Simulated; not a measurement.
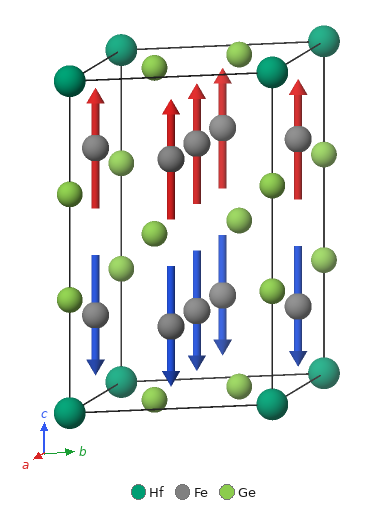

The crystal in a spheres-only representation, seen slightly off an axis. Lines trace the edges of the simulation cell. Arrows are the site magnetic moments above 0.25 μB; longer means larger, and red and blue are up and down (without spin-orbit coupling the axis itself is arbitrary).

This is the lowest state found for HfFe$_{6}$Ge$_{6}$. Method used: DFT, PAW plane waves, r2SCAN. It ran with a 500 eV plane-wave basis, 5×5×3 k-points, Fermi-Dirac smearing of 0.1 eV, collinear spins.

Question: Name the magnetic order and give the moments.

Answer: Antiferromagnetic (within this cell). Site moments: 3 Fe +2.6 μB and 3 Fe −2.6 μB. The net spin moment of the whole cell is 0.0 μB.

The model is a structure as deposited in the Crystallography Open Database, scaled to 105.0 % of the listed volume; its atoms and cell weren't optimised. The program was used for an electronic-structure calculation on it.

Cost: the run behind this (13 atoms in its input) needed 6.4 min of wall time on 2 threads (processor not recorded). The program was a development build.
